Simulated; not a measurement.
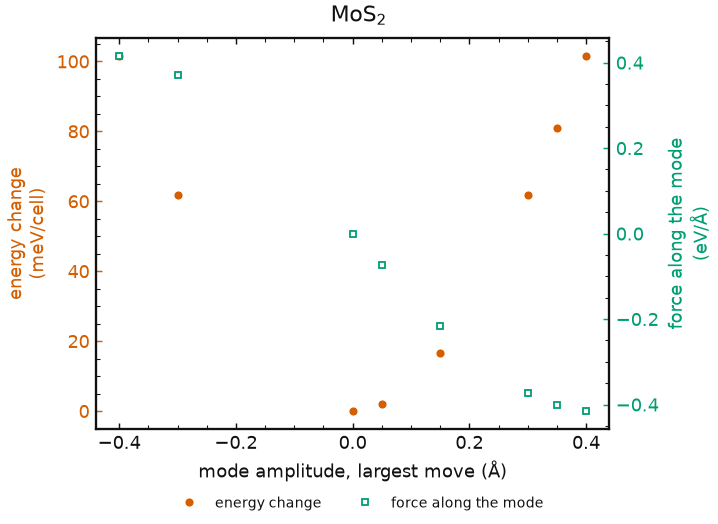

Plotted: energy change and force along the mode against mode amplitude for MoS₂, space group P6_3/mmc (No. 194).

The given structure:
```
CELL_PARAMETERS angstrom
3.14935 0.00000 0.00000
-1.57468 2.72742 0.00000
0.00000 0.00000 12.09075
ATOMIC_POSITIONS crystal
Mo 0.33333 0.66667 0.25000
Mo 0.66667 0.33333 0.75000
S 0.33333 0.66667 0.62049
S 0.66667 0.33333 0.12049
S 0.33333 0.66667 0.87951
S 0.66667 0.33333 0.37951
```

Displacement pattern for amplitude 1 (x, y, z for each atom, in the order of the cell):
```tsv
atom	x	y	z
Mo1	1.00	0.00	0.00
Mo2	-1.00	0.00	0.00
S3	-0.99	0.00	0.00
S4	0.99	0.00	0.00
S5	-0.99	0.00	0.00
S6	0.99	0.00	0.00
```

Calculation: a normal mode of the cell frozen into a crystal at growing amplitude, by plane-wave density functional theory with PAW datasets, free energies less that of the undisturbed cell; scalar-relativistic. Level: PBE with D3(BJ), no spin polarisation.

```tsv
setting	value
wave cutoff	420 eV
k mesh	12×12×4
occupations	Gaussian
smearing width	0.05 eV
k shift	(0, 0, 0) (mesh steps)
start	relaxed
```

The points at mode amplitude −0.3, −0.1, 0.2 and 0.4 follow from computed ones by symmetry.

The points at mode amplitude −0.20 Å, −0.10 Å, 0.10 Å, 0.20 Å and 0.25 Å are left out of the plot. What values does the calculation give there?

```csv
"mode amplitude, largest move (Å)",energy change (meV/cell),force along the mode (eV/Å)
-0.20,28.8,0.2769
-0.10,7.4,0.1468
0.10,7.4,-0.1468
0.20,28.8,-0.2769
0.25,44.0,-0.3297
```

Time and hardware: 9 of the runs behind this (PBE+D3(BJ) single point; inputs of 6 atoms) needed 4.2 to 17 s of wall time each (median 16 s), on 2 threads of Intel Xeon Platinum 8259CL (Skylake/Cascade Lake). Launch command: `dft run input.yaml --threads 2 --pin off --max-ram 5120MiB --backend cpu --events-out ev --progress --plain --runs-dir out`. The hosts were shared, so the times are rough. The program was a development build.
